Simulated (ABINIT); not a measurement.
Bethe–Salpeter calculation, with input and output: CSO (part 1 of 2)

The run: Bethe–Salpeter calculation of CSO (3 atoms in the cell). Method and program: Kohn-Sham DFT of a periodic cell, LDA, PseudoDojo NC SR LDA v0.4.1 standard, BSE, no spin polarisation (ABINIT 10.8.3).

The structure derives from a Materials Project entry.

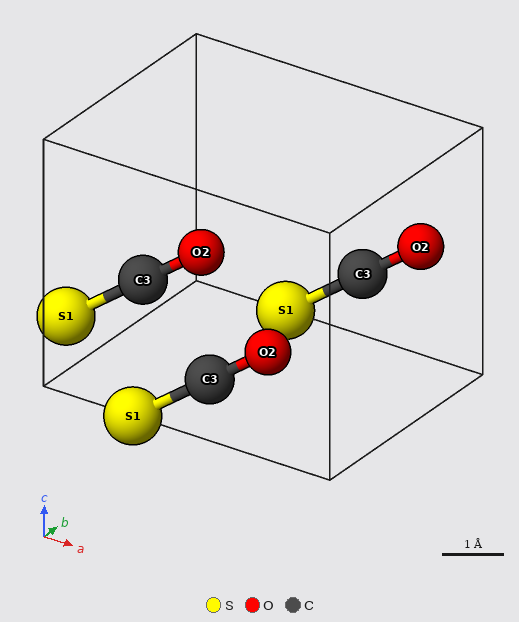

Figure 1. The input geometry (ball-and-stick view of the cell 2 times as large as that of the calculation, set on its symmetry axes, seen slightly off an axis; atoms are numbered from 1 in the order of the input). An atom can appear more than once, as a periodic image.

## Summary

```csv
quantity,value
outcome,converged
space group (tolerance 0.01 Å),Cm (8)
electrons treated,16
free energy,−912.9236 eV
Fermi energy,−3.102 eV
pressure,−2.70 GPa
largest force (length of the vector),1.392 eV/Å
hardware,"1 thread of Arm Neoverse V2, 24 GiB of memory available, shared host"
wall time,4.6 min
peak memory,0.6 GiB
```

## Remarks

Further notes kept with the run: Wrong value for nkref: nkref= 64 nkbz= 256 nkbzmx =256; Hacking the rottb tables!. Points of doubt noted for this run: cutoff too low for stress; k mesh coarse for spectra.

## The input
```
# Datasets
ndtset 3

# Pseudopotentials
pp_dirpath "./"
pseudos "S.upf, O.upf, C.upf"

# Structure
acell 3*1.0 Angstrom
rprim
     2.6007160000    -3.6278610000     0.0000000000
     2.6007160000     3.6278610000     0.0000000000
    -0.9309900000     0.0000000000     4.1416230000
ntypat 3
znucl 16 8 6
natom 3
typat 1 2 3
chkprim 0
chksymtnons 0
tolsym 1.0e-6
xred
   0.3116820000   0.3116820000   0.9985050000
   0.7837420000   0.7837420000   0.4364290000
   0.5803870000   0.5803870000   0.2483450000

# Plane-wave basis
ecut 35.0

# k points
kptopt 1
ngkpt 4 4 4
nshiftk 1
shiftk 0.11 0.21 0.31
chksymbreak 0
istwfk *1

# Exchange and correlation
ixc 7

# Bands and occupations
occopt 1

# SCF cycle
nstep 80
diemac 6.0

# Output
iomode 3
prteig 0
prtebands 0

# Dataset 1: ground state
nband1 8
tolvrs1 1.0e-12
prtden1 1
prtwf1 0
ngkpt1 4 4 4
nshiftk1 1
shiftk1 0.0 0.0 0.0

# Dataset 2: empty bands at fixed density
iscf2 -2
getden2 1
nband2 17
nbdbuf2 4
tolwfr2 1.0e-12
nstep2 120
prtden2 0

# Dataset 3: Bethe-Salpeter equation, Tamm-Dancoff
optdriver3 99
getwfk3 2
getden3 1
bs_calctype3 1
mbpt_sciss3 0.5 eV
bs_exchange_term3 1
bs_coulomb_term3 21
mdf_epsinf3 2.19
bs_coupling3 0
bs_algorithm3 2
bs_haydock_niter3 200
bs_haydock_tol3 0.02 0.0
bs_loband3 3
nband3 11
ecutwfn3 25.0
ecuteps3 3.0
bs_freq_mesh3 0.0 14.0 0.05 eV
zcut3 0.1 eV
inclvkb3 2
```

Command:
```bash
abinit run.abi > log 2>&1
```

## Output
```
.Version 10.8.3 of ABINIT
 DATASET    1 : space group Cm (#  8); Bravais mC (1-face-center monocl.)
================================================================================
 Values of the parameters that define the memory need for DATASET  1.
     intxc =       0    ionmov =       0      iscf =       7    lmnmax =       6
     lnmax =       6     mgfft =      48  mpssoang =       3    mqgrid =    3001
     natom =       3  nloc_mem =       1    nspden =       1   nspinor =       1
    nsppol =       1      nsym =       2    n1xccc =    2501    ntypat =       3
    occopt =       1   xclevel =       1
       mpw =        5232          nfft =      103680          nkpt =          24
================================================================================
================================================================================

 DATASET    2 : space group Cm (#  8); Bravais mC (1-face-center monocl.)
================================================================================
 Values of the parameters that define the memory need for DATASET  2.
     intxc =       0    ionmov =       0      iscf =      -2    lmnmax =       6
     lnmax =       6     mgfft =      48  mpssoang =       3    mqgrid =    3001
     natom =       3  nloc_mem =       1    nspden =       1   nspinor =       1
    nsppol =       1      nsym =       2    n1xccc =    2501    ntypat =       3
    occopt =       1   xclevel =       1
       mpw =        5236          nfft =      103680          nkpt =          64
================================================================================
================================================================================

 DATASET    3 : space group Cm (#  8); Bravais mC (1-face-center monocl.)
================================================================================
 Values of the parameters that define the memory need for DATASET  3.
     intxc =       0    ionmov =       0      iscf =       7    lmnmax =       6
     lnmax =       6     mgfft =      40  mpssoang =       3    mqgrid =    3001
     natom =       3  nloc_mem =       1    nspden =       1   nspinor =       1
    nsppol =       1      nsym =       2    n1xccc =    2501    ntypat =       3
    occopt =       1   xclevel =       1
       mpw =        3169          nfft =       64000          nkpt =          64
================================================================================
================================================================================

--------------------------------------------------------------------------------
------------- Echo of variables that govern the present computation ------------
--------------------------------------------------------------------------------
 -outvars: echo values of preprocessed input variables --------
            acell      1.8897261259E+00  1.8897261259E+00  1.8897261259E+00 Bohr
              amu      3.20660000E+01  1.59994000E+01  1.20110000E+01
  bs_coulomb_term1         11
  bs_coulomb_term2         11
  bs_coulomb_term3         21
     bs_freq_mesh1     0.00000000E+00  0.00000000E+00  3.67493222E-04 Hartree
     bs_freq_mesh2     0.00000000E+00  0.00000000E+00  3.67493222E-04 Hartree
     bs_freq_mesh3     0.00000000E+00  5.14490510E-01  1.83746611E-03 Hartree
 bs_haydock_niter1        100
 bs_haydock_niter2        100
 bs_haydock_niter3        200
        bs_loband1          0
        bs_loband2          0
        bs_loband3          3
          chkprim           0
      chksymbreak           0
      chksymtnons           0
           diemac      6.00000000E+00
             ecut1     3.50000000E+01 Hartree
             ecut2     3.50000000E+01 Hartree
             ecut3     2.50000000E+01 Hartree
          ecuteps1     0.00000000E+00 Hartree
          ecuteps2     0.00000000E+00 Hartree
          ecuteps3     3.00000000E+00 Hartree
          ecutwfn1     0.00000000E+00 Hartree
          ecutwfn2     0.00000000E+00 Hartree
          ecutwfn3     2.50000000E+01 Hartree
           getden1          0
           getden2          1
           getden3          1
           getwfk1          0
           getwfk2          0
           getwfk3          2
             iscf1          7
             iscf2         -2
             iscf3          7
              ixc           7
           jdtset        1    2    3
                       outvar_i_n : Printing only first  50 k-points.
         kptrlatt        4    0    0      0    4    0      0    0    4
          kptrlen      3.20873346E+01
       mbpt_sciss1     0.00000000E+00 Hartree
       mbpt_sciss2     0.00000000E+00 Hartree
       mbpt_sciss3     1.83746611E-02 Hartree
       mdf_epsinf1     0.00000000E+00
       mdf_epsinf2     0.00000000E+00
       mdf_epsinf3     2.19000000E+00
            natom           3
            nband1          8
            nband2         17
            nband3         11
           nbdbuf1          0
           nbdbuf2          4
           nbdbuf3          0
           ndtset           3
            ngfft1         48      48      45
            ngfft2         48      48      45
            ngfft3         40      40      40
             nkpt1         24
             nkpt2         64
             nkpt3         64
           npweps1          0
           npweps2          0
           npweps3        133
            nstep1         80
            nstep2        120
            nstep3         80
             nsym           2
           ntypat           3
        optdriver1          0
        optdriver2          0
        optdriver3         99
           prtden1          1
           prtden2          0
           prtden3          1
        prtebands           0
           prteig           0
            prtwf1          0
            prtwf2          1
            prtwf3          1
            rprim      2.6007160000E+00 -3.6278610000E+00  0.0000000000E+00
                       2.6007160000E+00  3.6278610000E+00  0.0000000000E+00
                      -9.3099000000E-01  0.0000000000E+00  4.1416230000E+00
           shiftk1     0.00000000E+00  0.00000000E+00  0.00000000E+00
           shiftk2     1.10000000E-01  2.10000000E-01  3.10000000E-01
           shiftk3     1.10000000E-01  2.10000000E-01  3.10000000E-01
          spgroup           8
           tolsym      1.00000000E-06
           tolvrs1     1.00000000E-12
           tolvrs2     0.00000000E+00
           tolvrs3     0.00000000E+00
           tolwfr1     0.00000000E+00
           tolwfr2     1.00000000E-12
           tolwfr3     0.00000000E+00
            typat      1  2  3
                       outvars : Printing only first  50 k-points.
           xangst      6.9159455867E-01  2.7210752115E-17  4.1354312736E+00
                       3.6702696838E+00  8.3593524475E-18  1.8075243843E+00
                       2.7876368026E+00 -4.1719622611E-16  1.0285513639E+00
            xcart      1.3069243061E+00  5.1420869177E-17  7.8148325196E+00
                       6.9358045107E+00  1.5796886716E-17  3.4157260522E+00
                       5.2678700955E+00 -7.8838660811E-16  1.9436803843E+00
             xred      3.1168200000E-01  3.1168200000E-01  9.9850500000E-01
                       7.8374200000E-01  7.8374200000E-01  4.3642900000E-01
                       5.8038700000E-01  5.8038700000E-01  2.4834500000E-01
             zcut1     3.67493260E-03 Hartree
             zcut2     3.67493260E-03 Hartree
             zcut3     3.67493222E-03 Hartree
            znucl       16.00000    8.00000    6.00000

================================================================================

 chkinp: Checking input parameters for consistency, jdtset=   1.

 chkinp: Checking input parameters for consistency, jdtset=   2.

 chkinp: Checking input parameters for consistency, jdtset=   3.

================================================================================
== DATASET  1 ==================================================================

--- !DatasetInfo
iteration_state: {dtset: 1, }
dimensions: {natom: 3, nkpt: 24, mband: 8, nsppol: 1, nspinor: 1, nspden: 1, mpw: 5232, }
cutoff_energies: {ecut:  35.0, pawecutdg:  -1.0, }
electrons: {nelect:   1.60000000E+01, charge:   0.00000000E+00, occopt:   1.00000000E+00, tsmear:   1.00000000E-02, }
meta: {optdriver: 0, ionmov: 0, optcell: 0, iscf: 7, paral_kgb: 0, }
...

 Exchange-correlation functional for the present dataset will be:
  LDA: Perdew-Wang 92 LSD fit to Ceperley-Alder data - ixc=7
  J.P.Perdew and Y.Wang, PRB 45, 13244 (1992)

 Real(R)+Recip(G) space primitive vectors, cartesian coordinates (Bohr,Bohr^-1):
 R(1)=  4.9146410 -6.8556637  0.0000000  G(1)=  0.1017368 -0.0729324  0.0228693
 R(2)=  4.9146410  6.8556637  0.0000000  G(2)=  0.1017368  0.0729324  0.0228693
 R(3)= -1.7593161  0.0000000  7.8265332  G(3)=  0.0000000  0.0000000  0.1277705
 Unit cell volume ucvol=  5.2740073E+02 bohr^3
 Angles (23,13,12)=  9.73413263E+01  9.73413263E+01  1.08728558E+02 degrees

 getcut: wavevector=  0.0000  0.0000  0.0000  ngfft=  48  48  45
         ecut(hartree)=     35.000   => boxcut(ratio)=   2.05960

--- Pseudopotential description ------------------------------------------------
- pspini: atom type   1  psp file is ./S.upf
  16.00000   6.00000  180309                  znucl, zion, pspdat
12 -1012 2 -1 1132                            pspcod,pspxc,lmax,lloc,mmax
     nproj     2     2     2

- pspini: atom type   2  psp file is ./O.upf
   8.00000   6.00000  201201                  znucl, zion, pspdat
12 -1012 2 -1 926                             pspcod,pspxc,lmax,lloc,mmax
     nproj     2     2     1

- pspini: atom type   3  psp file is ./C.upf
   6.00000   4.00000  180309                  znucl, zion, pspdat
12 -1012 1 -1 1234                            pspcod,pspxc,lmax,lloc,mmax
     nproj     2     2     0

   3.08369380E+02                                ecore*ucvol(ha*bohr**3)
--------------------------------------------------------------------------------

================================================================================

--- !BeginCycle
iteration_state: {dtset: 1, }
solver: {iscf: 7, nstep: 80, nline: 4, wfoptalg: 0, }
tolerances: {tolvrs: 1.00E-12, }
...

     iter   Etot(hartree)      deltaE(h)  residm     vres2
 ETOT  1  -33.376906577980    -3.338E+01 1.092E-01 1.708E+02
 ETOT  2  -33.476579635918    -9.967E-02 4.398E-04 4.370E+02
 ETOT  3  -33.546562126061    -6.998E-02 7.784E-04 2.156E+01
 ETOT  4  -33.545458162848     1.104E-03 2.108E-05 2.078E+01
 ETOT  5  -33.548742616602    -3.284E-03 1.180E-04 3.595E+00
 ETOT  6  -33.549296855738    -5.542E-04 1.157E-05 1.063E-01
 ETOT  7  -33.549320596597    -2.374E-05 6.954E-07 1.584E-02
 ETOT  8  -33.549322954194    -2.358E-06 7.621E-08 1.032E-04
 ETOT  9  -33.549322986383    -3.219E-08 4.948E-10 7.063E-06
 ETOT 10  -33.549322986700    -3.166E-10 1.226E-11 3.595E-06
 ETOT 11  -33.549322987169    -4.694E-10 9.248E-12 4.568E-08
 ETOT 12  -33.549322987175    -6.104E-12 2.776E-13 1.170E-08
 ETOT 13  -33.549322987177    -1.762E-12 3.343E-14 1.150E-09
 ETOT 14  -33.549322987177    -4.974E-14 7.333E-15 4.003E-10
 ETOT 15  -33.549322987177    -3.695E-13 1.869E-15 5.161E-12
 ETOT 16  -33.549322987177     3.126E-13 1.173E-17 1.648E-12
 ETOT 17  -33.549322987177    -5.187E-13 6.376E-18 4.678E-14

 At SCF step   17       vres2   =  4.68E-14 < tolvrs=  1.00E-12 =>converged.

 Cartesian components of stress tensor (hartree/bohr^3)
  sigma(1 1)=  1.21062632E-04  sigma(3 2)=  0.00000000E+00
  sigma(2 2)=  4.50458455E-05  sigma(3 1)=  7.01326561E-05
  sigma(3 3)=  1.09110227E-04  sigma(2 1)=  0.00000000E+00

--- !ResultsGS
iteration_state: {dtset: 1, }
comment   : Summary of ground state results
lattice_vectors:
- [  4.9146410,  -6.8556637,   0.0000000, ]
- [  4.9146410,   6.8556637,   0.0000000, ]
- [ -1.7593161,   0.0000000,   7.8265332, ]
lattice_lengths: [   8.43527,    8.43527,    8.02183, ]
lattice_angles: [ 97.341,  97.341, 108.729, ] # degrees, (23, 13, 12)
lattice_volume:   5.2740073E+02
convergence: {deltae: -5.187E-13, res2:  4.678E-14, residm:  6.376E-18, diffor: null, }
etotal    :  -3.35493230E+01
entropy   :   0.00000000E+00
fermie    :  -1.13997069E-01
cartesian_stress_tensor: # hartree/bohr^3
- [  1.21062632E-04,   0.00000000E+00,   7.01326561E-05, ]
- [  0.00000000E+00,   4.50458455E-05,   0.00000000E+00, ]
- [  7.01326561E-05,   0.00000000E+00,   1.09110227E-04, ]
pressure_GPa:  -2.6991E+00
xred      :
- [  3.1168E-01,   3.1168E-01,   9.9851E-01,  S]
- [  7.8374E-01,   7.8374E-01,   4.3643E-01,  O]
- [  5.8039E-01,   5.8039E-01,   2.4835E-01,  C]
cartesian_forces: # hartree/bohr
- [  2.57794136E-03,  -2.52964249E-19,   2.27868231E-03, ]
- [ -2.03805013E-02,   1.18559662E-19,  -1.78138378E-02, ]
- [  1.78025600E-02,   1.34404587E-19,   1.55351555E-02, ]
force_length_stats: {min:   3.44066487E-03, max:   2.70683884E-02, mean:   1.80456126E-02, }
...

 Integrated electronic density in atomic spheres:
```
